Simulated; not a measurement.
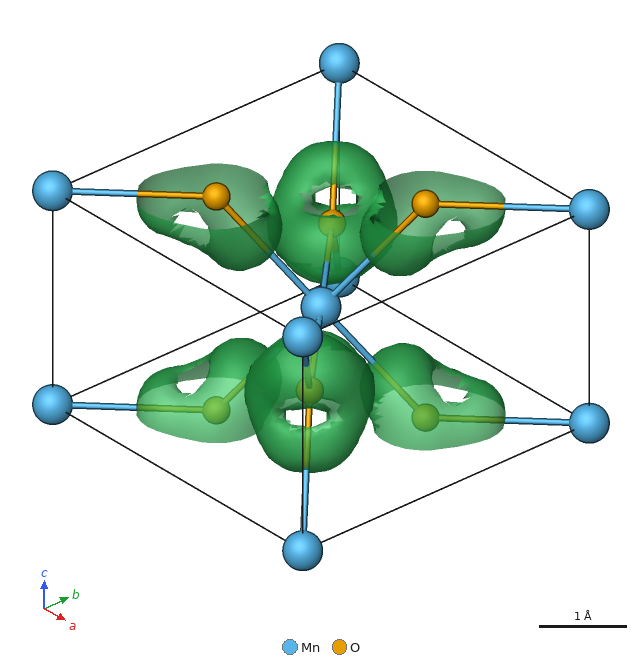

The picture shows: MnO₂. Density of the crystal less the sum of free-atom densities: green surfaces at +0.08, none at −0.08 e/Å³, in the conventional cell seen at an oblique angle (the regions close to the nuclei are left out). Cores are masked to 0.9 Å (Mn) and 0.6 Å (O).

Space group P4_2/mnm; the calculation finds a residual pressure of about 6 GPa at this fixed cell; spin-polarised. It comes out metallic at this level (no Hubbard term), which in such compounds can be an artefact. Net moment 6.0 μB in the 6-atom cell of the calculation; not all magnetic orders were tried. Another magnetic order may lie lower.

All numbers below come from DFT PBE, scalar-relativistic, plane waves, PAW.

In a PAW calculation such maps are meaningful between the atoms, not at the nuclei.

Input

```
crystal:
  lattice:
    - [4.3983, 0.0, 0.0]
    - [0.0, 4.3983, 0.0]
    - [0.0, 0.0, 2.873]
  atoms:
    - { symbol: Mn, position: [0.0, 0.0, 0.0], spin: 4.0 }
    - { symbol: Mn, position: [0.5, 0.5, 0.5], spin: 4.0 }
    - { symbol: O, position: [0.30515, 0.30515, 0.0] }
    - { symbol: O, position: [0.19485, 0.80515, 0.5] }
    - { symbol: O, position: [0.69485, 0.69485, 0.0] }
    - { symbol: O, position: [0.80515, 0.19485, 0.5] }
magnetization:
  spin_polarized: true
basis:
  ecutwfc: 420
  fft_grid_basis: typed
kpoints:
  mp_grid: { grid: [6, 6, 10] }
hamiltonian:
  xc: pbe
  pseudopotentials: { kind: paw }
scf:
  occupations: { method: gaussian, width: 0.05 }
output:
  forces: true
  stress: true
  eigenvalues: true
  bader: true
  write_density: true
  volumetric_format: npy
  populations: true
  elf: true
```

Launched as:

```sh
dft run input.yaml --threads 2 --pin off --max-ram 4096MiB --backend cpu --events-out ev --progress --plain --runs-dir out
```

The picture shows the conventional cell (a = 4.40 Å, b = 4.40 Å, c = 2.87 Å, α = 90.00°, β = 90.00°, γ = 90.00°).

> Where does charge go when the atoms form this crystal?

Mn–O (1.88 Å): Δρ is +0.09 e/Å³ at the midpoint (close to a masked core, so read it with care).
Mn–Mn (2.87 Å): Δρ is −0.03 e/Å³ at the midpoint.
Over the whole cell, outside the masked cores, the largest gain, 0.23 e/Å³, lies 0.7 Å from an oxygen nucleus and 1.2 Å from a manganese one, and the largest loss lies at the edge of the masked core of Mn.
The rearranged charge, half the integral of |Δρ|, is about 0.24 e an atom.
Bader charges: Mn +1.92 and O −0.96 e.

The SCF state may not be the lowest one: other magnetic or orbital orders weren't excluded.

Cost of the run: 51 s on 2 threads of Arm Neoverse N1, on a shared host, peak memory 0.48 GiB.
